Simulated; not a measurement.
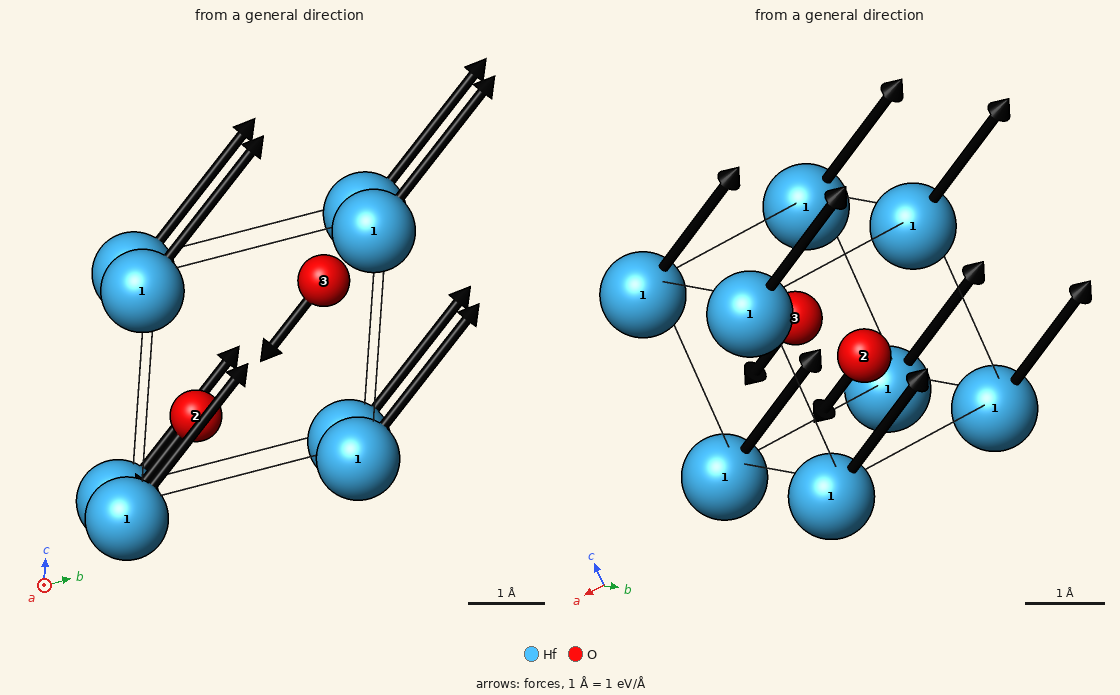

Structure drawing (spheres-only), viewed from two general directions. The frame is the simulation cell; atoms at its boundary are shown with their periodic copies. The arrows are the computed forces on the atoms.

System: HfO2. The calculation used an electronic-structure code, DFT r2SCAN, scalar-relativistic, plane waves, PAW, with plane-wave cutoff 500 eV, 8×8×8 k-mesh, Gaussian smearing of 0.05 eV, no spin polarisation.

Is the structure at a minimum of the energy?

Answer. No. The atoms still feel forces of up to about 2.1 eV/Å, far above a usual threshold of 0.01 to 0.03 eV/Å.

Which atom carries the strongest force?

Answer. Hf1, about 2.1 eV/Å.

What is the mean force per element?

Answer. Mean magnitudes: about Hf 2.1 eV/Å, O 1 eV/Å.

The initial geometry was a structure as deposited in the Crystallography Open Database. The cell was then strained or its atoms displaced on purpose. It went into a calculation with the program.

The r2SCAN single point behind this (3 atoms in its input) needed 10 s of wall time on one thread of Arm Neoverse V1, with a peak memory of 0.42 GiB. The host was shared, and the program was a development build.
